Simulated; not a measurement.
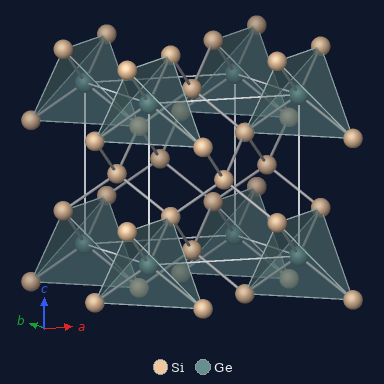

System: Si₇Ge, space group P-43m (No. 215). The picture shows the cell.

Structure:
```
CELL_PARAMETERS angstrom
5.46540 0.00000 0.00000
0.00000 5.46540 0.00000
0.00000 0.00000 5.46540
ATOMIC_POSITIONS crystal
Si 0.25262 0.25262 0.25262
Si 0.00000 0.50000 0.50000
Si 0.50000 0.50000 0.00000
Si 0.50000 0.00000 0.50000
Si 0.74738 0.25262 0.74738
Si 0.74738 0.74738 0.25262
Si 0.25262 0.74738 0.74738
Ge 0.00000 0.00000 0.00000
```

Computed with an electronic-structure code: one atom of a crystal moved along a line, all else fixed, by plane-wave density functional theory with PAW datasets, free energies less that of the undisturbed cell; scalar-relativistic. Level: r2SCAN, no spin polarisation.

```json
{"setting": "wave cutoff", "value": "500 eV"}
{"setting": "k mesh", "value": "6×6×6"}
{"setting": "occupations", "value": "Gaussian"}
{"setting": "smearing width", "value": "0.05 eV"}
{"setting": "k shift", "value": "(0, 0, 0) (mesh steps)"}
{"setting": "start", "value": "as given"}
{"setting": "moved atom", "value": "8"}
{"setting": "direction", "value": "(0.5774, 0.5774, 0.5774) (Cartesian unit vector)"}
```

What does the calculation give for the energy change and force along the direction (sum over moved atoms) against displacement? The displacement takes the values −0.450, −0.300, −0.150, 0.000, 0.075, 0.150, 0.225, 0.300, 0.375, 0.450 Å.

The energy rises on both sides of the starting structure, which is therefore a minimum along this path. The energy change is 0.87 eV/cell at displacement −0.450 Å and 2.07 eV/cell at 0.450 Å; the lowest computed point is at displacement 0.000 Å (0.00 eV/cell). The force along the direction (sum over moved atoms) falls from 3.0 eV/Å at displacement −0.450 Å to −11.4 eV/Å at 0.450 Å, and changes sign near 0.00 Å. The harmonic force constant k (E = k x²/2 near the start) is 13.2 eV/Å².

| displacement (Å) | energy change (eV/cell) | force along the direction (sum over moved atoms) (eV/Å) |
| --- | --- | --- |
| −0.450 | 0.87 | 3.0 |
| −0.300 | 0.45 | 2.6 |
| −0.150 | 0.13 | 1.6 |
| 0.000 | 0.00 | 0.0 |
| 0.075 | 0.04 | −1.1 |
| 0.150 | 0.17 | −2.4 |
| 0.225 | 0.41 | −4.1 |
| 0.300 | 0.79 | −6.0 |
| 0.375 | 1.33 | −8.4 |
| 0.450 | 2.07 | −11.4 |

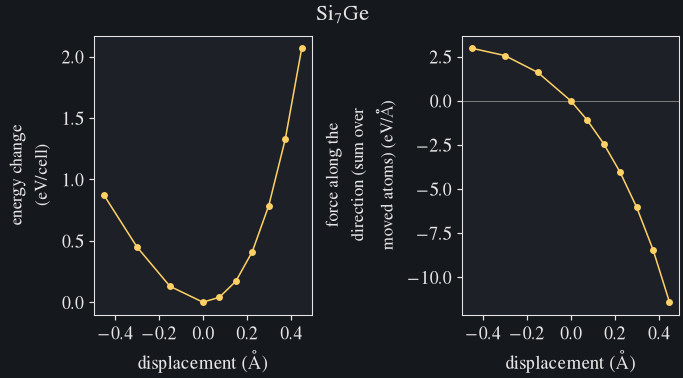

Keep in mind: reference crystal is not relaxed.

Run times: 10 of the runs behind this (r2SCAN single point; inputs of 8 atoms) took 5.3 to 7.5 s of wall time each (median 7.1 s), on 2 threads of Intel Xeon 6975P-C (Granite Rapids). Launch command: `dft run input.yaml --threads 2 --pin off --max-ram 5120MiB --backend cpu --events-out ev --progress --plain --runs-dir out`. The hosts were shared with other jobs. The program was a development build.
